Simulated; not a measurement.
System: KF, space group Fm-3m (No. 225).

Starting cell:
```xyz
2
Lattice="0.0000 2.6735 2.6735 2.6735 0.0000 2.6735 2.6735 2.6735 0.0000" Properties=species:S:1:pos:R:3 pbc="T T T"
K     0.0000    0.0000    0.0000
F     2.6735    2.6735    2.6735
```

One of the inputs:
```
crystal:
  lattice:
    - [0.0, 2.6735, 2.6735]
    - [2.6735, 0.0, 2.6735]
    - [2.6735, 2.6735, 0.0]
  atoms:
    - { symbol: K, position: [0.0, 0.0, 0.0] }
    - { symbol: F, position: [0.5, 0.5, 0.5] }
kpoints:
  mp_grid: { grid: [9, 9, 9] }
  band_path:
    path:
      - [0.0, 0.0, 0.0]
      - [0.5, 0.0, 0.5]
      - [0.625, 0.25, 0.625]
      - [0.375, 0.375, 0.75]
      - [0.0, 0.0, 0.0]
      - [0.5, 0.5, 0.5]
      - [0.5, 0.25, 0.75]
      - [0.5, 0.0, 0.5]
    npoints: 14
scf:
  occupations: { method: fermi_dirac, width: 0.01 }
hamiltonian:
  xc: pbe
  pseudopotentials: { kind: all_electron, lapw: { basis_error: 0.001 } }
output:
  forces: true
  stress: true
  eigenvalues: true
  populations: true
  dos: { projected: true, de: 0.2, e_range: [-14, 8] }
```

Run as:
```bash
dft run input.yaml --threads 1 --pin off --max-ram 2048MiB --backend cpu --events-out ev --progress --plain --runs-dir out
```

Calculation: periodic Kohn-Sham DFT of a crystal at fixed atoms, scaled to the stated factor times the given cell, energy less spherical unpolarised free atoms. Level: PBE.

- method: all-electron LAPW
- relativity: scalar
- k mesh: 9×9×9
- occupations: Fermi–Dirac
- smearing width: 0.01 eV
- basis error target: 1 (meV/atom)
- nucleus: Gaussian

V(given) is 19.11 Å³/atom.

What does the calculation give for the energy less free atoms against V/V(given)? The V/V(given) takes the values 0.941, 0.970, 1.000, 1.030, 1.060.

A third-order Birch–Murnaghan fit gives V0 = 19.91 Å³/atom, B0 = 29.7 GPa and B′ = 4.1. The energy less free atoms is −4.1206 eV/atom at V/V(given) 0.941 and −4.1409 eV/atom at 1.060; the lowest computed point is at V/V(given) 1.030 (−4.1412 eV/atom), and no other minimum shows.

| V/V(given) | energy less free atoms (eV/atom) |
| --- | --- |
| 0.941 | −4.1206 |
| 0.970 | −4.1315 |
| 1.000 | −4.1382 |
| 1.030 | −4.1412 |
| 1.060 | −4.1409 |

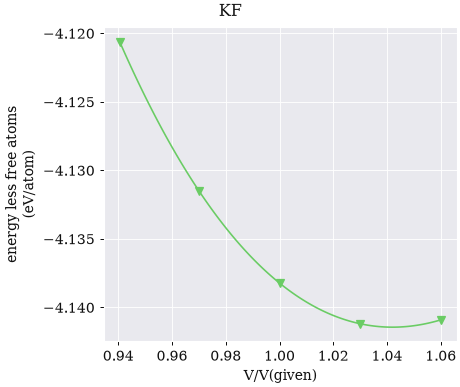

Time and hardware: 5 timed runs behind this (inputs of 2 atoms) took 5 to 9.8 s of wall time each (median 5.1 s), on one thread of Arm Neoverse V1. The hosts were shared, so the times are rough. The program was a development build.
